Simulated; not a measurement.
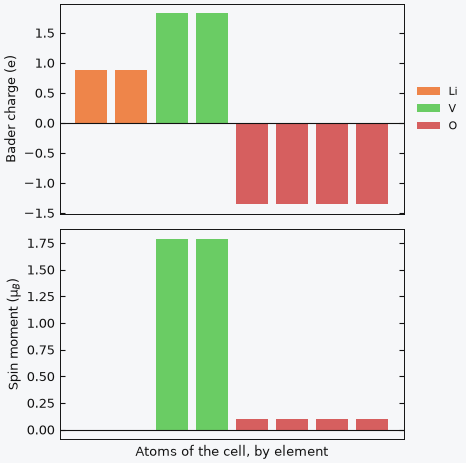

What does the plot show?

Bader charges of the atoms (positive: electrons lost), with their spin moments below. System: LiVO₂, space group R-3m, 8 atoms in the cell, a database entry, rescaled. DFT with PBE, PAW plane waves, Ueff = 2.44 eV on V d, spin-polarised, 4×7×6 k mesh, 420 eV cutoff, Fermi-Dirac smearing of 0.042 eV.

The Bader charges are V +1.82 e, Li +0.89 e and O −1.36 e. Summed over the cell, V gives up most (3.6 e) and O takes most (5.4 e). The largest moments sit on V, up to 1.8 μB, all parallel; the cell's net moment is 4.0 μB.

This magnetic state lies 22 meV an atom above the lowest one found. The atoms aren't at rest in this cell (largest force 1.7 eV/Å), so the relaxed material can differ. The cell is at 28 GPa in this functional.

Timing: the run behind this (8 atoms in its input) took 3 min of wall time on one thread of Intel Xeon Platinum 8259CL (Skylake/Cascade Lake). The host was shared with other jobs. The program was a development build.
